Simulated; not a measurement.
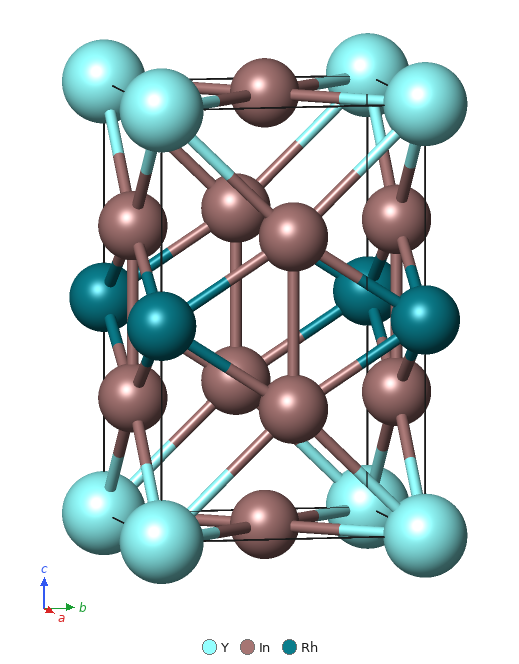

Shown here is a ball-and-stick view of the crystal, taken slightly off an axis. The wireframe shows the simulation cell.

Input for the calculation:
```yaml
crystal:
  lattice:
    - [4.5910828466, 0.0, 0.0]
    - [0.0, 4.5910828466, 0.0]
    - [0.0, 0.0, 7.3842557803]
  atoms:
    - { symbol: "Y", position: [0.0, 0.0, 0.0] }
    - { symbol: In, position: [0.0, 0.5, 0.3005117464] }
    - { symbol: In, position: [0.0, 0.5, 0.6994882536] }
    - { symbol: In, position: [0.5, 0.0, 0.3005117464] }
    - { symbol: In, position: [0.5, 0.0, 0.6994882536] }
    - { symbol: In, position: [0.5, 0.5, 0.0] }
    - { symbol: Rh, position: [0.0, 0.0, 0.5] }
basis:
  ecutwfc: 420
kpoints:
  mp_grid: { grid: [8, 8, 6] }
  band_path:
    path:
      - [[0.0, 0.0, 0.0], [0.0, 0.5, 0.0], [0.5, 0.5, 0.0], [0.0, 0.0, 0.0], [0.0, 0.0, 0.5], [0.0, 0.5, 0.5], [0.5, 0.5, 0.5], [0.0, 0.0, 0.5]]
      - [[0.0, 0.5, 0.0], [0.0, 0.5, 0.5]]
      - [[0.5, 0.5, 0.0], [0.5, 0.5, 0.5]]
    npoints: 14
hamiltonian:
  xc: pbesol
scf:
  occupations: { method: gaussian, width: 0.1 }
  n_extra_bands: 17
output:
  forces: true
  stress: true
  eigenvalues: true
  populations: true
  dos: { projected: true, de: 0.02, nscf_kmesh: { grid: [12, 12, 9] } }
  bader: true
  write_density: true
  write_potential: true
  elf: true
  volumetric_format: npy
```
Run as:
```sh
dft run input.yaml --threads 2 --pin off --max-ram 5120MiB --backend cpu --events-out ev --progress --plain --runs-dir out
```

Results below were computed with DFT PBEsol, scalar-relativistic, plane waves, PAW; the settings were a 420 eV plane-wave basis, k-grid 8×8×6, Gaussian smearing of 0.1 eV, no spin polarisation.

What net charge does each kind of atom have (Bader)?

Y +1.33 e; In -0.47 to +0.02 e; Rh -0.94 e.

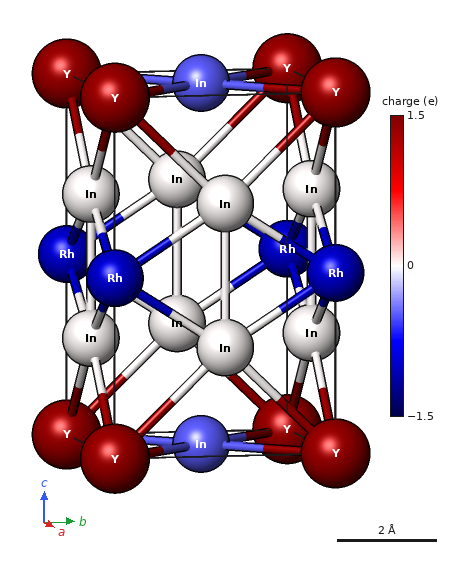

The atoms coloured by those charges.

It goes back to a structure listed in the Materials Project. Earlier steps of the study, as a rule a relaxation of our own, may have changed the cell and positions, so they can lie some per cent off the listed ones. It went into a calculation with the program.

Time and hardware: a run of the PBEsol single point behind this (7 atoms in its input) took 41 s of wall time on 2 threads of AMD EPYC 9R45 (Zen 5), with a peak memory of 1.1 GiB. The host was shared with other jobs. The program was a development build.
